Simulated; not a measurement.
Given this structure:

```cif
data_structure
_symmetry_space_group_name_H-M 'P 1'
_symmetry_Int_Tables_number 1
_cell_length_a 3.9300
_cell_length_b 3.9300
_cell_length_c 6.1200
_cell_angle_alpha 90.000
_cell_angle_beta 90.000
_cell_angle_gamma 120.000
_cell_volume 81.86
loop_
_atom_site_label
_atom_site_type_symbol
_atom_site_fract_x
_atom_site_fract_y
_atom_site_fract_z
_atom_site_occupancy
La1 La 0.33333 0.66667 0.25428 1
La2 La 0.66667 0.33333 0.74572 1
O1 O 0.30944 0.30944 0.00000 1
O2 O 0.69056 0.00000 0.00000 1
O3 O 0.00000 0.69056 0.00000 1
```

### Before looking at a picture, describe the arrangement of atoms.

Its composition is La$_{2}$O$_{3}$. The symmetry is that of P321 (No. 150), on a primitive hexagonal lattice. Cell content: 2 La, 3 O, that is 1 formula unit. Taking every contact within bonding distance, one finds La 3 and O 2.

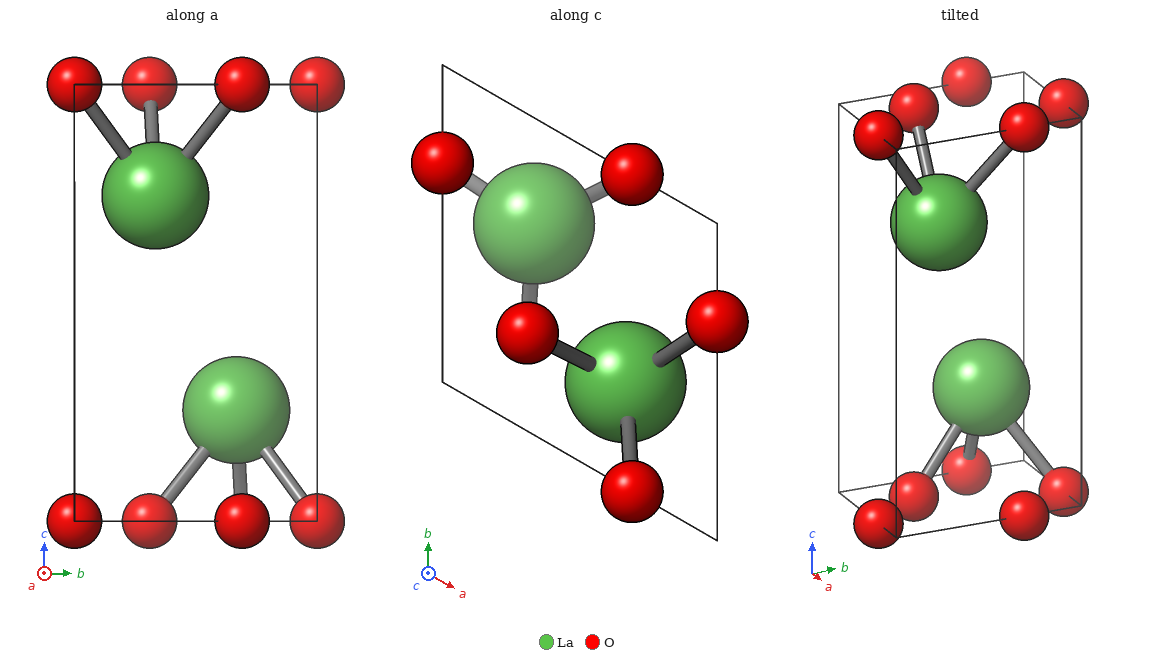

Structure drawing (ball-and-stick), viewed along the a axis, along the c axis and slightly off an axis. The conventional unit cell is drawn as a box. Colours: lanthanum green, oxygen red.

The cell started as a structure as deposited in the Crystallography Open Database. The atoms were relaxed in a fixed cell with the program, DFT, PBE, plane-wave PAW, scalar-relativistic.

At this level of theory the cell isn't at rest (compressed, at 33 GPa), so its distances can differ from those at equilibrium, the more so the softer the solid.

The run behind this (5 atoms in its input) took 61 s of wall time on one thread of Intel Xeon at 2.5 GHz (Skylake/Cascade Lake), with a peak memory of 0.43 GiB. The command was `dft run input.yaml --threads 1 --pin off --max-ram 3072MiB --backend cpu --events-out ev --progress --plain --runs-dir out`. The host was shared with other jobs. The program was a development build.
